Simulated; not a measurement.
Geometry relaxation, with input and output: TlSbTe2 (part 3 of 3)

TlSbTe2 (slab, 12 atoms in the cell); DFT PBE, scalar-relativistic, plane waves, PAW, no spin polarisation; cutoff 420 eV, 8×5×1 k-mesh, Gaussian smearing of 0.05 eV. The structure derives from an entry of the Crystallography Open Database. It belongs to a series of runs on one base structure; here: (1 0 1) slab, atoms relaxed.

Geometry of the input (Å; fractional positions):
```
4.4984  0.0000  0.0000
-2.2492  8.0558  0.0000
0.0000  0.0000  25.5301
Sb 0.2695  0.5390  0.2938
Te 0.8878  0.7757  0.3331
Tl 0.5390  0.0780  0.3691
Te 0.1901  0.3802  0.4050
Sb 0.8085  0.6169  0.4444
Te 0.4268  0.8536  0.4837
Tl 0.0780  0.1559  0.5197
Te 0.7291  0.4582  0.5556
Sb 0.3474  0.6949  0.5950
Te 0.9658  0.9316  0.6343
Tl 0.6169  0.2339  0.6703
Te 0.2681  0.5361  0.7062
```

**Output, continued**
```
  k-point 20: bands = ["-35.9938", "-35.9929", "-35.8565", "-35.7927", "-35.7673", "-35.7584", "-35.7291", "-35.7041", "-35.6202", "-35.6171", "-35.5832", "-35.5810", "-35.4975", "-35.4760", "-35.4561", "-35.2980", "-35.2663", "-35.2390", "-35.1469", "-35.1439", "-35.1355", "-35.1326", "-35.0339", "-35.0234", "-34.9961", "-34.7312", "-34.6907", "-34.6656", "-34.5554", "-34.5514", "-28.5828", "-28.5822", "-28.5196", "-28.5011", "-28.4790", "-28.4344", "-28.4335", "-28.4142", "-28.4128", "-28.4057", "-27.9714", "-27.9701", "-27.9379", "-27.9344", "-27.9264", "-10.5487", "-10.3165", "-10.2215", "-10.2031", "-10.1903", "-10.1545", "-10.0714", "-9.8921", "-9.8734", "-9.7683", "-9.7403", "-9.6999", "-9.6798", "-9.6735", "-9.5949", "-9.5692", "-9.5553", "-9.4641", "-9.3544", "-9.1193", "-8.9158", "-8.0703", "-7.7806", "-7.1620", "-4.7044", "-4.3736", "-4.1746", "-3.2566", "-2.9224", "-2.6067", "-2.4499", "-2.1209", "-2.0286", "-1.9221", "-1.6067", "-1.4679", "-1.0183", "-0.5817", "-0.4870", "-0.3479", "-0.1550", "-0.0495", "0.0865", "0.3875", "0.6896", "1.8530", "2.1971", "2.3660", "2.6840", "2.7990", "3.0097", "3.3126", "3.5368", "3.9008", "4.0481", "4.5354", "4.7252", "4.8702", "5.1382", "5.2268", "5.4536", "5.6199", "5.8849"]
--- Relaxed structure (9 steps of the walk, 9 accepted, 0 SCFs on fresh bases) ---
  F+E_penalty+E_count = -95667.17649984 eV   max|allowed force component| = 8.091e-3 eV/Å
  atoms:
    - { symbol: Sb, position: [0.2558539464831493, 0.5119585126082248, 0.30504214514836997] }
    - { symbol: Te, position: [0.8679634885240473, 0.7361841524493438, 0.3166114955454705] }
    - { symbol: Tl, position: [0.5302893012506417, 0.06084837934753977, 0.36267735064658524] }
    - { symbol: Te, position: [0.17590582665130158, 0.3520629859052207, 0.402665755353419] }
    - { symbol: Sb, position: [0.8082040338223888, 0.616650987872545, 0.4519041195761827] }
    - { symbol: Te, position: [0.4282480104933133, 0.8567479713875189, 0.4716272128956148] }
    - { symbol: Tl, position: [0.07736513570484138, 0.15496920616735652, 0.5264014209486666] }
    - { symbol: Te, position: [0.7269397793223706, 0.4541935776365873, 0.5509026523550327] }
    - { symbol: Sb, position: [0.359434712917665, 0.7183883640597505, 0.6081167484525625] }
    - { symbol: Te, position: [0.9752856411969749, 0.9500549049644909, 0.6348675583258614] }
    - { symbol: Tl, position: [0.6449105628604048, 0.2893512024686974, 0.6751003390670753] }
    - { symbol: Te, position: [0.2765829562729018, 0.5525565461327246, 0.7042200698851594] }
```

**Trajectory as extended XYZ (Å, eV, eV/Å), 9 frames, from step=1 to step=9**
```
12
Lattice="4.4984 0.0000 0.0000 -2.2492 8.0558 0.0000 0.0000 0.0000 25.5301" Properties=species:S:1:pos:R:3:forces:R:3 step=1 energy=-95665.89661
Sb    0.0000    4.3419    7.5000    0.0012   0.5106   1.5238
Te    2.2492    6.2488    8.5043    0.0003  -0.6611  -0.8357
Tl    2.2492    0.6280    9.4224    0.0000  -0.0158   0.1091
Te    0.0000    3.0630   10.3405    0.0004  -0.1217  -0.9206
Sb    2.2492    4.9699   11.3448   -0.0005   0.2859   0.7673
Te    0.0000    6.8768   12.3491   -0.0003   0.0490  -0.7278
Tl    0.0000    1.2560   13.2672   -0.0008  -0.0716   0.3686
Te    2.2492    3.6910   14.1853    0.0008  -0.2195  -0.5226
Sb    0.0000    5.5979   15.1896   -0.0010   0.0923   1.3237
Te    2.2492    7.5048   16.1939   -0.0006  -0.1028  -0.3629
Tl    2.2492    1.8840   17.1120   -0.0001   0.3594   0.1359
Te    0.0000    4.3190   18.0301    0.0007  -0.1044  -0.8589
12
Lattice="4.4984 0.0000 0.0000 -2.2492 8.0558 0.0000 0.0000 0.0000 25.5301" Properties=species:S:1:pos:R:3:forces:R:3 step=2 energy=-95666.65522
Sb    0.0002    4.3962    7.6834   -0.0001   0.4166   0.9207
Te    2.2493    6.2011    8.4309   -0.0001  -0.5292  -0.6542
Tl    2.2492    0.6080    9.4111    0.0000   0.0355   0.1173
Te    0.0000    3.0337   10.2772    0.0002  -0.0886  -0.5120
Sb    2.2491    4.9993   11.4107    0.0001   0.0969   0.7130
Te   -0.0001    6.8849   12.2780   -0.0008   0.0254  -0.5816
Tl   -0.0001    1.2438   13.3014   -0.0003  -0.0071   0.3014
Te    2.2493    3.6716   14.1333   -0.0009  -0.1155  -0.4770
Sb   -0.0001    5.6182   15.2927   -0.0008  -0.0498   0.9776
Te    2.2491    7.5119   16.1583    0.0020  -0.0355  -0.2636
Tl    2.2492    1.9159   17.1105   -0.0005   0.3505   0.1483
Te    0.0001    4.2965   17.9519    0.0012  -0.0995  -0.6894
12
Lattice="4.4984 0.0000 0.0000 -2.2492 8.0558 0.0000 0.0000 0.0000 25.5301" Properties=species:S:1:pos:R:3:forces:R:3 step=3 energy=-95666.98894
Sb   -0.0002    4.4877    7.8556    0.0005  -0.8497  -0.5080
Te    2.2491    6.0879    8.2807   -0.0004   0.9979   0.1391
Tl    2.2492    0.6112    9.4303   -0.0002  -0.0272  -0.0666
Te    0.0000    3.0142   10.2110   -0.0003  -0.2288   0.2974
Sb    2.2491    5.0012   11.5794   -0.0006   0.0897  -0.2296
Te   -0.0004    6.8881   12.1528    0.0009   0.1599  -0.0690
Tl   -0.0002    1.2500   13.3743   -0.0010  -0.0733   0.0383
Te    2.2487    3.6480   14.0271    0.0009  -0.2414   0.2318
Sb   -0.0001    5.6001   15.4651    0.0031   0.4200  -0.3916
Te    2.2501    7.5261   16.1070   -0.0027   0.0056  -0.0030
Tl    2.2492    2.0121   17.1426    0.0013   0.1026   0.0403
Te    0.0006    4.2544   17.8132   -0.0015  -0.3551   0.5207
12
Lattice="4.4984 0.0000 0.0000 -2.2492 8.0558 0.0000 0.0000 0.0000 25.5301" Properties=species:S:1:pos:R:3:forces:R:3 step=4 energy=-95667.14679
Sb   -0.0003    4.3430    7.7993    0.0002   0.0195   0.0388
Te    2.2488    6.1521    8.1865   -0.0002  -0.1406  -0.0355
Tl    2.2489    0.5892    9.3383    0.0000  -0.0306  -0.0384
Te   -0.0003    2.9185   10.2278   -0.0002   0.0924   0.0075
Sb    2.2489    5.0007   11.5486    0.0000  -0.0413   0.0992
Te   -0.0005    6.9277   12.0833    0.0001  -0.0328   0.0023
Tl   -0.0005    1.2170   13.4222    0.0000   0.0178  -0.0239
Te    2.2491    3.6228   14.0649    0.0000   0.0729  -0.1241
Sb    0.0005    5.6786   15.4958    0.0019   0.0205   0.0400
Te    2.2501    7.5905   16.1548   -0.0021  -0.1044   0.0373
Tl    2.2498    2.0847   17.2163    0.0008   0.0782   0.0104
Te    0.0007    4.2562   17.9014   -0.0007   0.0492  -0.0137
12
Lattice="4.4984 0.0000 0.0000 -2.2492 8.0558 0.0000 0.0000 0.0000 25.5301" Properties=species:S:1:pos:R:3:forces:R:3 step=5 energy=-95667.16640
Sb   -0.0003    4.2453    7.7683   -0.0001   0.0471   0.0584
Te    2.2488    6.0537    8.1401    0.0000  -0.0856  -0.0606
Tl    2.2489    0.5305    9.2918    0.0000   0.0033  -0.0007
Te   -0.0003    2.8914   10.2251   -0.0001   0.0105   0.0260
Sb    2.2490    4.9941   11.5435   -0.0001  -0.0196   0.0067
Te   -0.0004    6.9194   12.0726    0.0003   0.0068  -0.0249
Tl   -0.0005    1.2250   13.4342    0.0001   0.0185   0.0022
Te    2.2492    3.6585   14.0538   -0.0008  -0.0264   0.0001
Sb    0.0007    5.7252   15.5211    0.0006   0.0464   0.0051
Te    2.2498    7.6152   16.2054    0.0000  -0.0480  -0.0217
Tl    2.2499    2.1822   17.2424   -0.0002   0.0482  -0.0055
Te    0.0004    4.3405   17.9409    0.0004  -0.0013   0.0149
12
Lattice="4.4984 0.0000 0.0000 -2.2492 8.0558 0.0000 0.0000 0.0000 25.5301" Properties=species:S:1:pos:R:3:forces:R:3 step=6 energy=-95667.17413
Sb   -0.0004    4.1673    7.7812   -0.0002  -0.0013  -0.0200
Te    2.2487    5.9750    8.0863    0.0002  -0.0139  -0.0021
Tl    2.2487    0.4904    9.2507    0.0000   0.0141   0.0129
Te   -0.0005    2.8525   10.2524    0.0001   0.0019   0.0359
Sb    2.2489    4.9797   11.5402   -0.0001   0.0004  -0.0235
Te   -0.0003    6.9164   12.0439   -0.0001  -0.0067  -0.0074
Tl   -0.0006    1.2308   13.4447    0.0002   0.0221  -0.0062
Te    2.2489    3.6690   14.0549   -0.0007  -0.0337   0.0392
Sb    0.0010    5.7715   15.5319   -0.0005   0.0057  -0.0070
Te    2.2499    7.6399   16.2241    0.0008  -0.0037  -0.0154
Tl    2.2502    2.2725   17.2586   -0.0005   0.0257  -0.0133
Te    0.0008    4.4158   17.9702    0.0007  -0.0106   0.0070
12
Lattice="4.4984 0.0000 0.0000 -2.2492 8.0558 0.0000 0.0000 0.0000 25.5301" Properties=species:S:1:pos:R:3:forces:R:3 step=7 energy=-95667.17597
Sb   -0.0005    4.1290    7.7832   -0.0002   0.0085  -0.0037
Te    2.2486    5.9361    8.0808    0.0001   0.0005  -0.0045
Tl    2.2487    0.4817    9.2517    0.0000   0.0167   0.0051
Te   -0.0006    2.8442   10.2722    0.0001  -0.0214   0.0122
Sb    2.2487    4.9711   11.5439    0.0000   0.0103  -0.0321
Te   -0.0005    6.9105   12.0378   -0.0001  -0.0092   0.0079
Tl   -0.0006    1.2446   13.4379    0.0001   0.0070  -0.0033
Te    2.2485    3.6654   14.0647    0.0000  -0.0182   0.0234
Sb    0.0011    5.7873   15.5280   -0.0006  -0.0005  -0.0005
Te    2.2501    7.6537   16.2122    0.0007  -0.0022   0.0010
Tl    2.2503    2.3149   17.2509    0.0000   0.0015  -0.0104
Te    0.0013    4.4425   17.9758    0.0000   0.0071   0.0048
12
Lattice="4.4984 0.0000 0.0000 -2.2492 8.0558 0.0000 0.0000 0.0000 25.5301" Properties=species:S:1:pos:R:3:forces:R:3 step=8 energy=-95667.17635
Sb   -0.0006    4.1207    7.7906   -0.0001   0.0037  -0.0158
Te    2.2486    5.9285    8.0787    0.0001  -0.0039   0.0092
Tl    2.2486    0.4864    9.2586    0.0000  -0.0001   0.0002
Te   -0.0006    2.8337   10.2823    0.0000  -0.0045   0.0002
Sb    2.2487    4.9645   11.5349    0.0000   0.0201   0.0072
Te   -0.0006    6.9003   12.0403   -0.0001  -0.0063  -0.0078
Tl   -0.0006    1.2494   13.4340    0.0000  -0.0013   0.0096
Te    2.2484    3.6622   14.0646    0.0002  -0.0131   0.0005
Sb    0.0011    5.7890   15.5258   -0.0006   0.0040   0.0131
Te    2.2503    7.6543   16.2102    0.0005   0.0032  -0.0072
Tl    2.2504    2.3344   17.2362   -0.0001   0.0041   0.0024
Te    0.0015    4.4576   17.9831    0.0000  -0.0060  -0.0117
12
Lattice="4.4984 0.0000 0.0000 -2.2492 8.0558 0.0000 0.0000 0.0000 25.5301" Properties=species:S:1:pos:R:3:forces:R:3 step=9 energy=-95667.17650
Sb   -0.0006    4.1243    7.7877   -0.0001   0.0011  -0.0017
Te    2.2486    5.9306    8.0831    0.0001  -0.0015   0.0034
Tl    2.2486    0.4902    9.2592    0.0000   0.0013   0.0003
Te   -0.0006    2.8362   10.2801    0.0000  -0.0047  -0.0022
Sb    2.2487    4.9676   11.5371    0.0000   0.0081   0.0006
Te   -0.0006    6.9018   12.0407    0.0000  -0.0014  -0.0030
Tl   -0.0005    1.2484   13.4391    0.0000   0.0009  -0.0074
Te    2.2485    3.6589   14.0646    0.0001  -0.0031   0.0010
Sb    0.0011    5.7872   15.5253   -0.0004   0.0025   0.0037
Te    2.2504    7.6535   16.2082    0.0003  -0.0035   0.0051
Tl    2.2503    2.3310   17.2354   -0.0001  -0.0020  -0.0005
Te    0.0014    4.4513   17.9788    0.0000   0.0022   0.0008
```

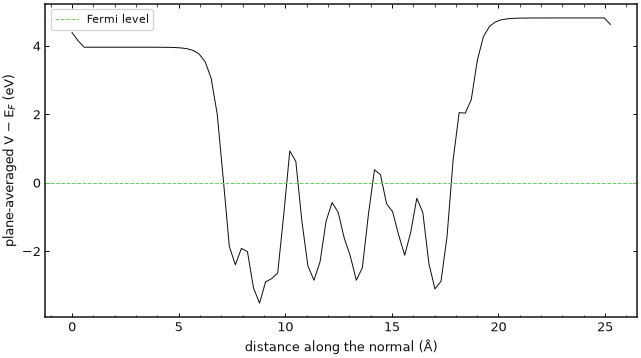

*Plane average of the electrostatic potential energy of an electron across the cell, from the Fermi level.*

The vacuum level lies 4.82 eV above the Fermi level on the upper side and 3.96 eV on the lower.

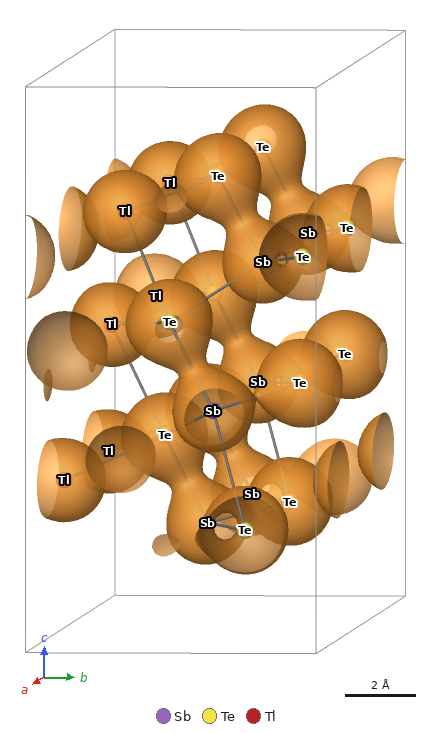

*Isosurface of the valence pseudo-density at 0.3 e/Å³ (orange), seen slightly off an axis. Sticks mark near contacts.*

At this value the density is joined into chains; it holds about 80 % of the electrons treated as valence (semicore included). It is pinched off along the Tl–Te (3.18 Å) contacts. On the grid the lowest density along these lines, outside the cores, is 0.42 e/Å³ (Sb–Te, 2.79 Å), 0.21 e/Å³ (Tl–Te, 3.18 Å), 0.39 e/Å³ (Sb–Te, 2.85 Å) and 0.36 e/Å³ (Sb–Te, 2.90 Å). The plotted fields are those of the smooth pseudo-waves, so they aren't physical inside the PAW spheres.

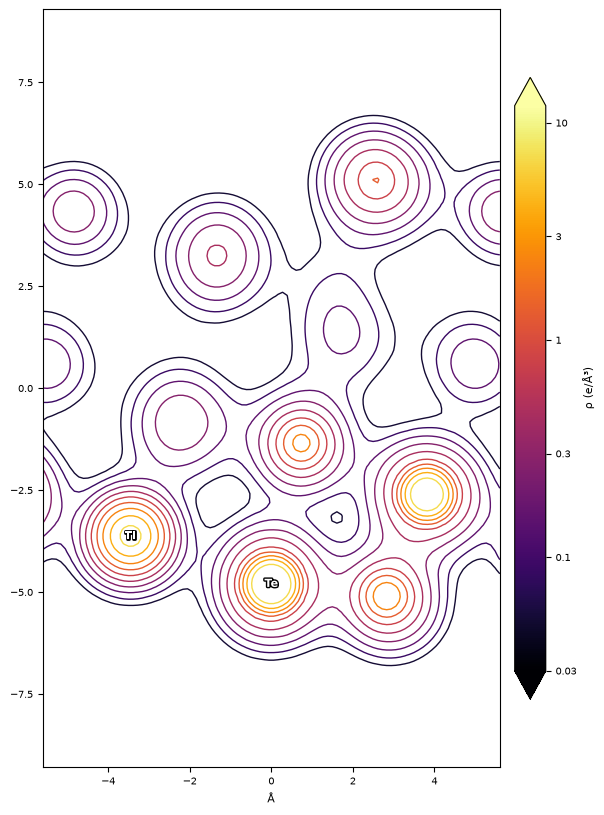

*Valence pseudo-density on the (110) plane of the calculation cell, a cut from vacuum to vacuum.*

The plane passes through Te and Tl nuclei. The density dies away to nearly zero in the vacuum.

Cost: the PBE relaxation behind this (12 atoms in its input) needed 23 min (wall time) on one thread (processor not recorded). The command was `dft run input.yaml --threads 1 --pin off --max-ram 3072MiB --backend cpu --events-out ev --progress --plain --runs-dir out`. The program was a development build.
